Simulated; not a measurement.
System: Cu, space group Fm-3m (No. 225).

The given structure:
```yaml
crystal:
  lattice:
    - [3.61500, 0.00000, 3.61500]
    - [0.00000, -3.61500, 3.61500]
    - [3.61500, -3.61500, 0.00000]
  atoms:
    - { symbol: Cu, position: [0.00000, 0.00000, 0.50000] }
    - { symbol: Cu, position: [0.00000, 0.50000, 0.50000] }
    - { symbol: Cu, position: [0.50000, 0.00000, 0.50000] }
    - { symbol: Cu, position: [0.50000, 0.50000, 0.50000] }
    - { symbol: Cu, position: [0.00000, 0.00000, 0.00000] }
    - { symbol: Cu, position: [0.00000, 0.50000, 0.00000] }
    - { symbol: Cu, position: [0.50000, 0.00000, 0.00000] }
    - { symbol: Cu, position: [0.50000, 0.50000, 0.00000] }
```

Calculation: one atom of a crystal moved along a line, all else fixed, by plane-wave density functional theory with PAW datasets, free energies less that of the undisturbed cell; scalar-relativistic. Level: PBEsol, no spin polarisation.

wave cutoff 420 eV; k mesh 12×12×12; occupations Gaussian; smearing width 0.15 eV; k shift (0, 0, 0) (mesh steps); start as given; moved atom 1; direction (0, 0, −1) (Cartesian unit vector).

The points at displacement −0.48, −0.24, 0.12, 0.36 and 0.6 follow from computed ones by symmetry.

Describe the result: the energy change against displacement. The displacement runs from −0.6 Å to 0.6 Å.

The energy rises on both sides of the starting structure, which is therefore the lowest of these points. The energy change is 1.31 eV/cell at displacement −0.60 Å and 1.31 eV/cell at 0.60 Å; the lowest computed point is at displacement 0.00 Å (0.00 eV/cell). The harmonic force constant k (E = k x²/2 near the start) is 6.39 eV/Å².

```
displacement (Å)  energy change (eV/cell)
           -0.60                     1.31
           -0.48                     0.81
           -0.36                     0.44
           -0.24                     0.19
           -0.12                     0.05
            0.00                     0.00
            0.12                     0.05
            0.18                     0.10
            0.24                     0.19
            0.30                     0.30
            0.36                     0.44
            0.42                     0.61
            0.48                     0.81
            0.54                     1.04
            0.60                     1.31
```

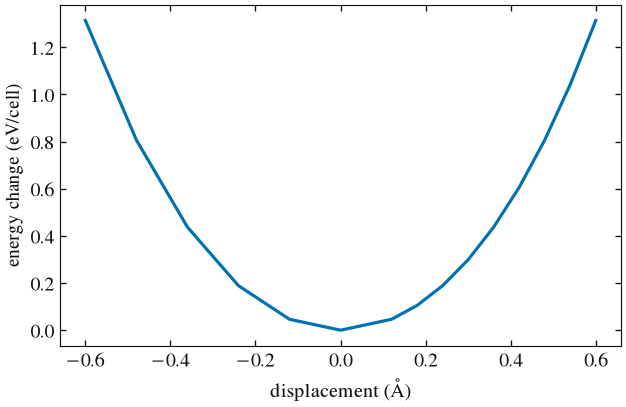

Keep in mind: reference crystal is not relaxed.

Run times: 10 of the runs behind this (PBEsol single point; inputs of 8 atoms) took 25 to 81 s of wall time each (median 77 s), on 2 threads of Arm Neoverse V2. Launch command: `dft run input.yaml --threads 2 --pin off --max-ram 5120MiB --backend cpu --events-out ev --progress --plain --runs-dir out`. The hosts were shared, and the program was a development build.
